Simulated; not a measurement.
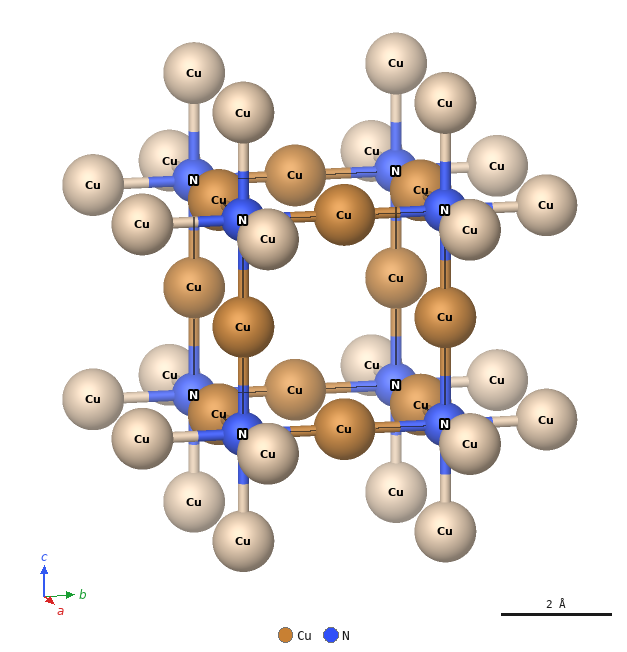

The image is a ball-and-stick drawing of a crystal, viewed slightly off an axis. One conventional unit cell is framed, with atoms on its boundary repeated. Bonded neighbours in the next cells are drawn too, in fainter colours.

Cu3N, space group P4/mmm (No. 123), a = 3.789 Å, b = 3.789 Å, c = 3.982 Å, α = 90.00°, β = 90.00°, γ = 90.00°. The initial geometry was a structure based on an entry of the Crystallography Open Database. The cell was then strained or its atoms displaced on purpose. A calculation with the program used it as input.

This one geometry was computed with an electronic-structure code (DFT, plane waves, PAW) at three levels of theory: r2SCAN, HSE06 and PBE. It was relaxed with r2SCAN and then strained.

Which level gives the highest pressure at this volume, and what does that say about its equilibrium volume?

Highest: HSE06 (-2.0 GPa) and PBE (-1.6 GPa), which points to the largest equilibrium volume. Lowest, with the smallest volume: r2SCAN (-5.2 GPa). Levels within 0.5 GPa of each other can't be told apart.

How does the band gap change with the level of theory?

PBE: a gap of 0.26 eV, indirect; r2SCAN: a gap of 0.38 eV, indirect; HSE06: a gap of 1.06 eV, indirect.

Collect the results in a table.

| level | cutoff (eV) | k-mesh of the run's cell | gap (eV) | pressure (GPa) |
| --- | --- | --- | --- | --- |
| r2SCAN | 500 | 6×6×6 | 0.38 | -5.2 |
| HSE06 | 420 | 4×4×4 | 1.06 | -2.0 |
| PBE | 420 | 6×6×6 | 0.26 | -1.6 |

Gaps are taken on the k-mesh, the band path or extra points of each run.

Wall-clock times with 4 atoms in the input: PBE single point, 2.1 s; r2SCAN single point, 4.5 s; HSE06 single point, 36 s. They ran on 4 threads of Arm Neoverse V1. Launch command: `dft run input.yaml --threads 4 --pin off --max-ram 4608MiB --backend cpu --events-out ev --progress --plain --runs-dir out`. Each time covers all that its run computed. The hosts were shared, so the times are rough. The program was a development build.
